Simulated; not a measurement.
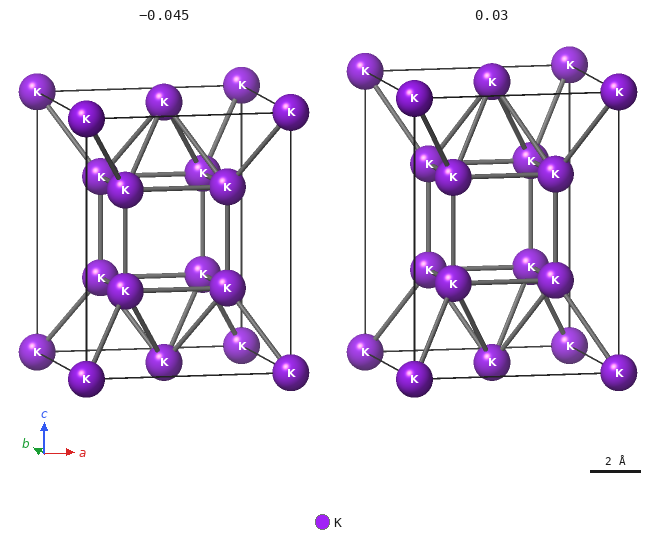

Crystalline K (set up in Cmmm), under strain along c alone (the other axes held, atoms relaxed), with energies (extrapolated to zero smearing) counted from the relaxed crystal, which is the row at zero. The picture shows the first and the last member. Style: ball-and-stick. Shown: the cell of the calculation, slightly off an axis.

Computed with an electronic-structure code: DFT PBEsol, scalar-relativistic, plane waves, PAW. Settings: plane-wave cutoff 420 eV; k-point mesh 4 × 4 × 4; occupations gaussian; smearing width 0.1 eV; no spin polarisation; atoms relaxed in a fixed cell; force threshold 0.008 eV/Å.

```csv
strain,energy (meV/atom),a (Å),b (Å),c (Å)
−0.045,3.20,8.518,8.530,10.644
−0.03,1.42,8.518,8.530,10.811
−0.015,0.37,8.518,8.530,10.978
0.0,0.00,8.518,8.530,11.145
0.015,?,?,?,?
0.03,1.05,8.518,8.530,11.480
```

Q: Fill in the missing row.

A: A parabola through three neighbouring rows (−0.015, 0.0, 0.03) gives, with Lagrange weights, (−0.3333)(0.37) + (1.0000)(0.00) + (0.3333)(1.05) = 0.23 meV/atom. The calculation gives 0.21 meV/atom (a = 8.518 Å, b = 8.530 Å, c = 11.313 Å). The estimate is 0.02 meV/atom too high. From the first member to the last: K–K 4.435 → 4.673 Å, K–K 4.135 → 4.338 Å.

The whole series:

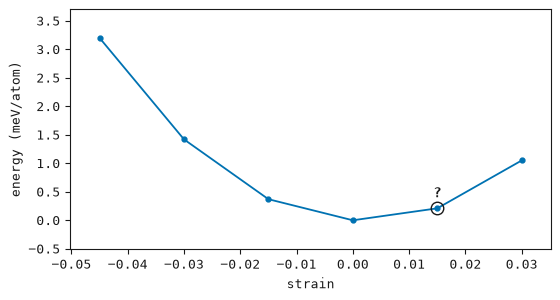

Whether another phase lies lower wasn't checked.

Wall time of the runs with 10 atoms in the input, where recorded: PBEsol single point, 60 s; PBEsol relaxation (5 runs), 1.8 to 3 min each. They ran on one thread of Arm Neoverse V2. Launch command: `dft run input.yaml --threads 1 --pin off --max-ram 2560MiB --backend cpu --events-out ev --progress --plain --runs-dir out`. Each time covers all that its run computed. The hosts were shared, and the program was a development build.
